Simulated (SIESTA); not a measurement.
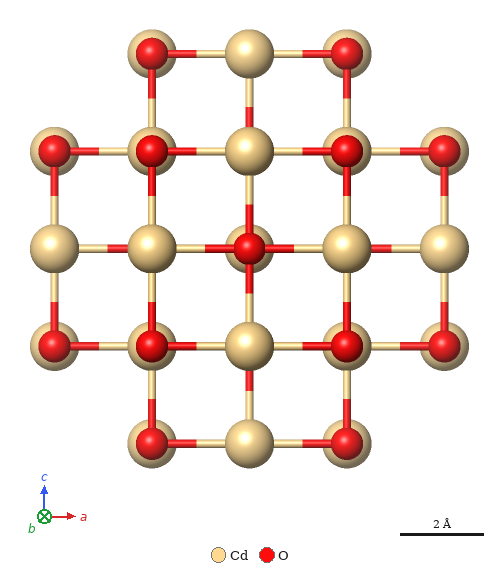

Starting structure of crystalline CdO (set up in Fm-3m). A ball-and-stick model of the conventional cell (4 times the calculation's cell), seen along the b axis. Lengths and directions refer to the drawn axes.

The run lets cell and atoms move.

Theory: SIESTA 5.4.2, Kohn-Sham DFT of a periodic cell, LDA, PseudoDojo 0.4 standard NC, numerical atomic orbitals.

Input file:
```
SystemName                      Monteponite
SystemLabel                     CdO
NumberOfSpecies                 2
NumberOfAtoms                   2
%block ChemicalSpeciesLabel
  1  48 Cd
  2   8 O
%endblock ChemicalSpeciesLabel

LatticeConstant                 1.0 Ang
%block LatticeVectors
     0.0000000000     2.3495000000     2.3495000000
     2.3495000000     0.0000000000     2.3495000000
     2.3495000000     2.3495000000     0.0000000000
%endblock LatticeVectors
AtomicCoordinatesFormat         Fractional
%block AtomicCoordinatesAndAtomicSpecies
     0.0000000000     0.0000000000     0.0000000000  1  Cd
     0.5000000000     0.5000000000     0.5000000000  2  O
%endblock AtomicCoordinatesAndAtomicSpecies

%block kgrid.MonkhorstPack
    8   0   0  0.0
    0   8   0  0.0
    0   0   8  0.0
%endblock kgrid.MonkhorstPack
XC.Functional                   LDA
XC.Authors                      PW92
PAO.BasisSize                   DZP
PAO.EnergyShift                 0.002 Ry
Mesh.Cutoff                     1200 Ry
OccupationFunction              FD
ElectronicTemperature           0.05 eV
MaxSCFIterations                120
SCF.MustConverge                false
SCF.Mixer.Method                Pulay
SCF.Mixer.Weight                0.25
SCF.Mixer.History               8
SCF.DM.Tolerance                5.0e-05
SCF.H.Tolerance                 1.0e-03 eV
WriteForces                     true
Charge.Mulliken                 end
MD.TypeOfRun                    Broyden
MD.Steps                        40
MD.MaxForceTol                  0.01 eV/Ang
MD.MaxDispl                     0.1 Ang
WriteCoorStep                   true
AtomCoorFormatOut               Fractional
MD.VariableCell                 true
MD.MaxStressTol                 0.05 GPa
```

Command:
```bash
siesta CdO.fdf > CdO.out 2>&1
```

> Where does the relaxation end?

After 3 geometry steps the energy has fallen by 14.2 meV per cell of the calculation. All forces vanish by symmetry, so only the cell relaxes. Pressure: −5.12 GPa at the start and −0.03 GPa at the end. The atoms keep their places relative to the cell (all moves are under 0.005 Å). The drawn cell changes as follows: a = b = c 4.699 → 4.647 Å (−1.1 %); the volume changes by −3.3 %. Some distances before and after: Cd–O 2.349 → 2.323 Å. The space group stays Fm-3m (No. 225). Cost: 2.1 min on 1 thread of Arm Neoverse V1 (shared host), peak memory 0.3 GiB.

After the run, drawn alike:

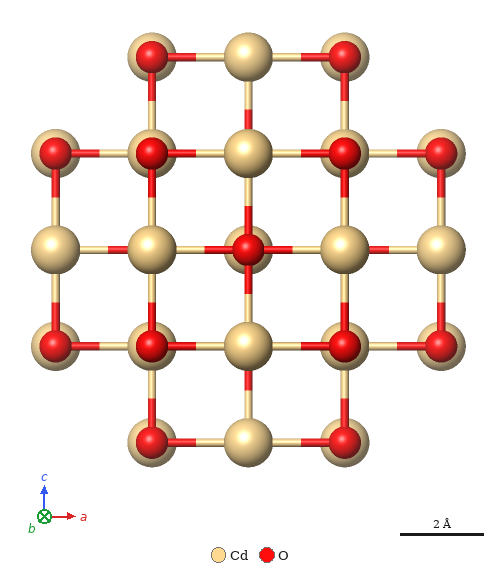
